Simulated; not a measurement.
Cell and atoms:

```
Pb F
1.0
     5.96239    0.00000    0.00000
     0.00000    5.96239    0.00000
     0.00000    0.00000    5.96239
Pb F
4 8
Direct
  0.00000 0.00000 0.00000
  0.00000 0.50000 0.50000
  0.50000 0.00000 0.50000
  0.50000 0.50000 0.00000
  0.25000 0.75000 0.75000
  0.25000 0.25000 0.75000
  0.25000 0.25000 0.25000
  0.25000 0.75000 0.25000
  0.75000 0.75000 0.25000
  0.75000 0.25000 0.25000
  0.75000 0.25000 0.75000
  0.75000 0.75000 0.75000
```

Work out the structure from the coordinates.

Answer. Chemical formula PbF$_{2}$. It belongs to space group Fm-3m (No. 225) and has a face-centred cubic lattice. The arrangement is known as fluorite (CaF₂ type). Content of the cell: 4 Pb, 8 F (Z = 4). By contacts within bonding range, the coordination numbers are Pb 8 and F 4.

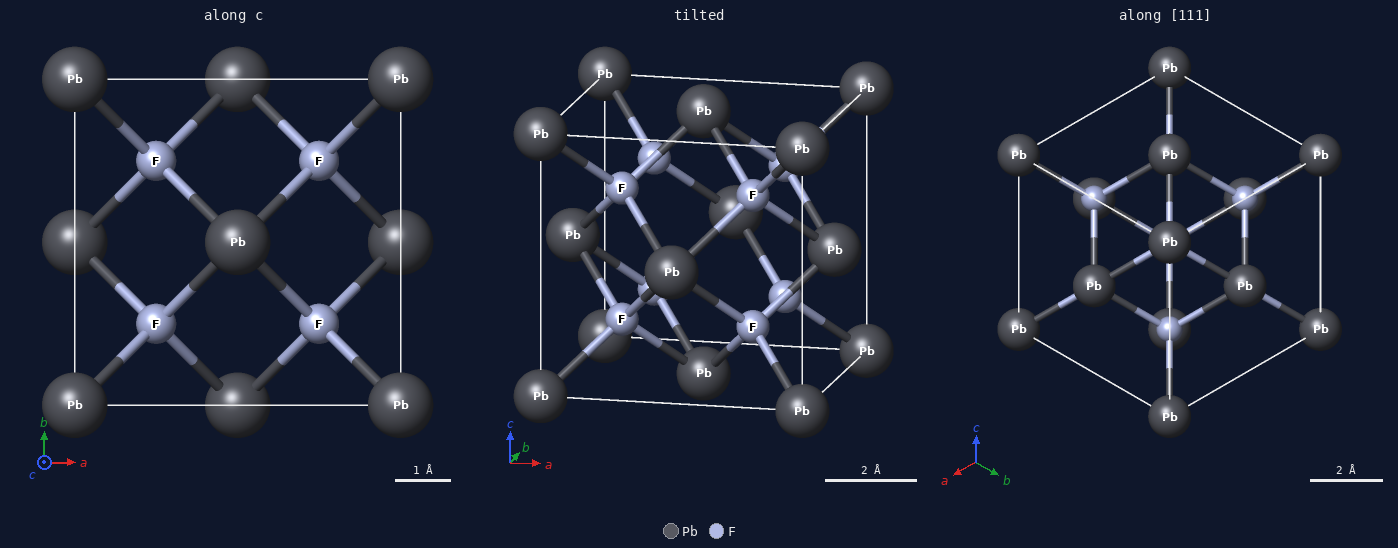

This ball-and-stick model is shown along the c axis, slightly off an axis and along [111]. The wireframe shows the conventional unit cell. Colours: lead dark grey, fluorine light blue.

The initial geometry was a structure as deposited in the Crystallography Open Database. The final geometry of a relaxation with the program, DFT PBE+D3(BJ), scalar-relativistic, plane waves, PAW is shown.

Timing: a run of the PBE+D3(BJ) cell relaxation behind this (3 atoms in its input) needed 7.2 s of wall time on one thread of Arm Neoverse N1, with a peak memory of 0.32 GiB. Launch command: `dft run input.yaml --threads 1 --pin off --max-ram 1228MiB --backend cpu --events-out ev --progress --plain --runs-dir out`. The host was shared, and the program was a development build.
